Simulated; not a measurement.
HfO2 and related structures: several calculations on one system

Part 1: Relaxation

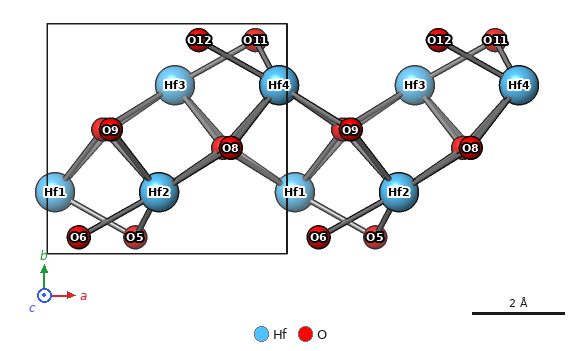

This is the input geometry for a relaxation of solid HfO2 (set up in Pca2_1) (coarse preliminary run). The picture is a ball-and-stick view of the cell of the calculation, repeated 2 × 1 × 1 with one cell outlined, seen along the c axis.

All numbers below come from DFT PBE, scalar-relativistic, plane waves, PAW.

Input file:
```yaml
crystal:
  lattice:
    - [5.21946336, 0.0, 0.0]
    - [0.0, 5.00476369, 0.0]
    - [0.0, 0.0, 5.03268505]
  atoms:
    - { symbol: Hf, position: [0.033006, 0.26747918, 0.24144035] }
    - { symbol: Hf, position: [0.466994, 0.26747918, 0.74144035] }
    - { symbol: Hf, position: [0.533006, 0.73252082, 0.24144035] }
    - { symbol: Hf, position: [0.966994, 0.73252082, 0.74144035] }
    - { symbol: O, position: [0.36787255, 0.0713546, 0.37926726] }
    - { symbol: O, position: [0.13212745, 0.0713546, 0.87926726] }
    - { symbol: O, position: [0.73394852, 0.46011695, 0.49229239] }
    - { symbol: O, position: [0.76605148, 0.46011695, 0.99229239] }
    - { symbol: O, position: [0.26605148, 0.53988305, 0.99229239] }
    - { symbol: O, position: [0.23394852, 0.53988305, 0.49229239] }
    - { symbol: O, position: [0.86787255, 0.9286454, 0.37926726] }
    - { symbol: O, position: [0.63212745, 0.9286454, 0.87926726] }
basis:
  ecutwfc: 420
kpoints:
  mp_grid: { grid: [4, 4, 4] }
hamiltonian:
  xc: pbe
scf:
  occupations: { method: gaussian, width: 0.1 }
output:
  forces: true
  stress: true
  eigenvalues: true
relax:
  adjacent_minimum: "off"
  f_tol: 0.05
  max_steps: 80
  cell: { stress_tol: 0.5 }
```

Run as
```bash
dft run input.yaml --threads 4 --pin off --max-ram 10240MiB --backend cpu --events-out ev --progress --plain --runs-dir out
```

Where does the relaxation end?

The largest moves relative to the cell, 0.010 Å, are those of O5, O6, O11 and O12. O6 goes along [2 −3 2]. Largest moves by element: O 0.010 Å, Hf 0.003 Å. The drawn cell changes as follows: a 5.219 → 5.286 Å (+1.3 %), b 5.005 → 5.068 Å (+1.3 %), c 5.033 → 5.094 Å (+1.2 %); the volume changes by +3.8 %. Some distances before and after: Hf1–Hf3 3.497 → 3.544 Å, Hf1–Hf4 3.445 → 3.491 Å, Hf1–Hf2 3.386 → 3.428 Å, Hf1–O9 2.216 → 2.249 Å. The space group stays Pca2_1 (No. 29). After 2 accepted moves (3 points after the start) the energy has fallen by 12.6 meV per atom. Largest force component: 0.089 eV/Å at the start, 0.034 eV/Å at the end. Pressure: 9.76 GPa at the start and 0.24 GPa at the end. The SCF was repeated once at an unchanged geometry on a basis and grid sized afresh for the cell, which shifted the energy by 2.6 meV per atom at most.

The end point in the same view:

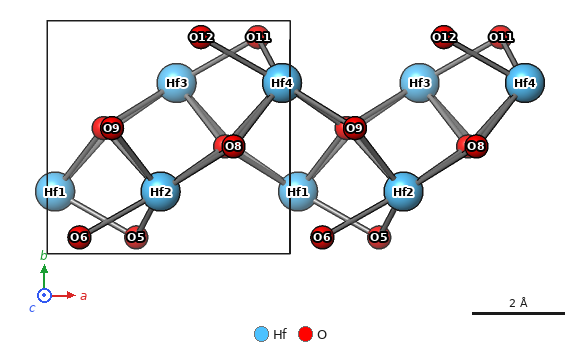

Part 2: Relaxation

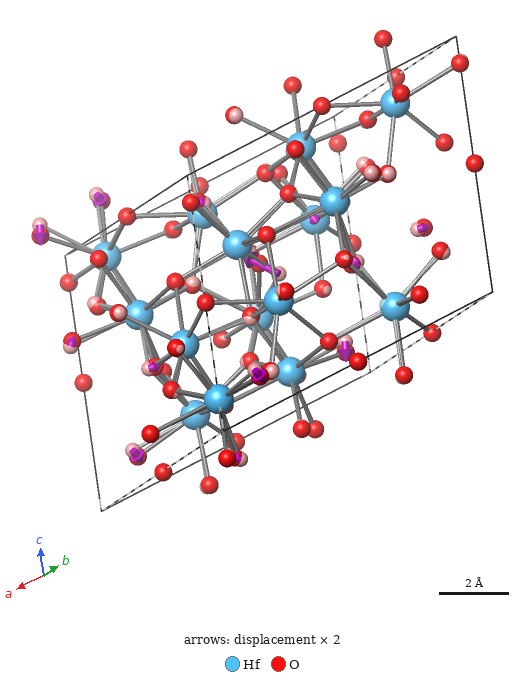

A relaxation of a defect cell of composition Hf₁₅O₃₂. The starting structure is drawn faded, the final one solid; purple arrows show the displacements, 2 times their true length.

A ball-and-stick model of the cell of the calculation (origin shifted), seen from a free direction.

Case: Hf vacancy (site a), charge +0, atoms relaxed at the host's cell.

These are results of DFT PBE, scalar-relativistic, plane waves, PAW, not measurements. Settings: plane-wave cutoff 420 eV; k-point mesh 2 × 2 × 2; occupations gaussian; smearing width 0.01 eV; mesh shifted by (0.5, 0.5, 0.5); collinear spin; atoms relaxed in a fixed cell; force threshold 0.025 eV/Å; at most 45 steps.

Atoms of which element are displaced furthest, and by how much?

Oxygen: up to 0.73 Å, against 0.15 Å for hafnium.

What did the optimiser do to the structure, and how much energy did it gain?

The largest move is that of an O atom, 0.73 Å roughly along [1 0 1]. Largest moves by element: O 0.73 Å, Hf 0.15 Å. The cell stays as it was. Near-neighbour distances that change, for instance: Hf–O 3.474 → 2.651 Å, Hf–O 2.280 → 2.109 Å, Hf–O 2.259 → 2.105 Å, Hf–O 2.280 → 2.141 Å. New near contacts form, among them: Hf–O (3.47 → 2.65 Å). Among the angles between lasting bonds that change: Hf–O–Hf 125.6° → 141.8°, Hf–O–Hf 128.3° → 142.7°, Hf–O–Hf 126.1° → 135.2°. After 9 accepted moves (10 points after the start) the energy has fallen by 1.367 eV per cell of the calculation. Largest force component: 1.3 eV/Å at the start, 0.012 eV/Å at the end. The line search rejected the trial step at point 9 of the run, counted from 0.

Part 3: Defect

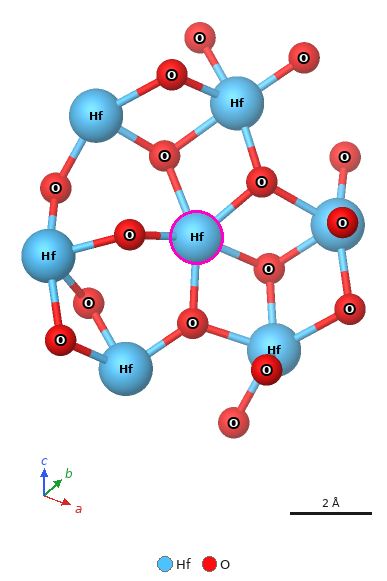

Perfect HfO2. Style: ball-and-stick. Shown: the atoms within 5.4 Å of one point, in a slice 3.4 Å thick across the line of sight, from a free direction.

Level of theory: DFT PBE, scalar-relativistic, plane waves, PAW. Settings: plane-wave cutoff 420 eV; k-point mesh 2 × 2 × 2; occupations gaussian; smearing width 0.01 eV; mesh shifted by (0.5, 0.5, 0.5); collinear spin. The cell is small and the k-mesh coarse, so the numbers are rough. The axes drawn are those of the host's conventional cell.

A hafnium atom is taken out (a vacancy) at the ringed place, in charge state 0. The supercell has 48 sites, and the atoms are relaxed at the host's cell.

> Predict the relaxed surroundings of the defect.

Around the empty Hf site the host had 7 O at 2.04 to 2.28 Å; after relaxation the nearest atoms are 6 O at 2.21 to 2.47 Å. Of the host's atoms, an oxygen atom moves furthest from its site, by 0.74 Å. The cell's net moment is 4.00 μB. Relaxing the atoms from the host's sites lowers the energy by 1.37 eV. At a tolerance of 0.02 Å the relaxed supercell has space group P1.

The relaxed defect, seen from the same direction:

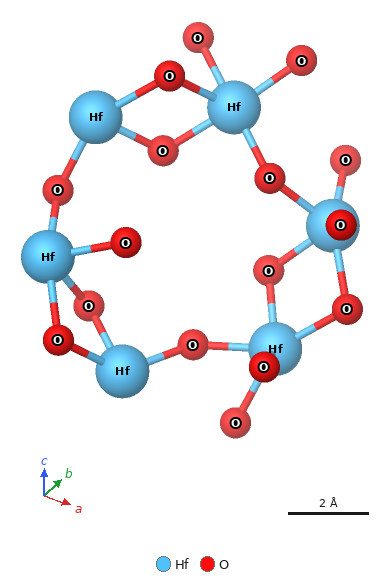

Wall-clock times, where recorded: PBE single point (48 atoms), 50 s on 4 threads of Arm Neoverse V2; PBE relaxation (47 atoms), 36 min on 4 threads of Arm Neoverse V1. Each time covers all that its run computed. The machines were shared with other jobs. The program was a development build.
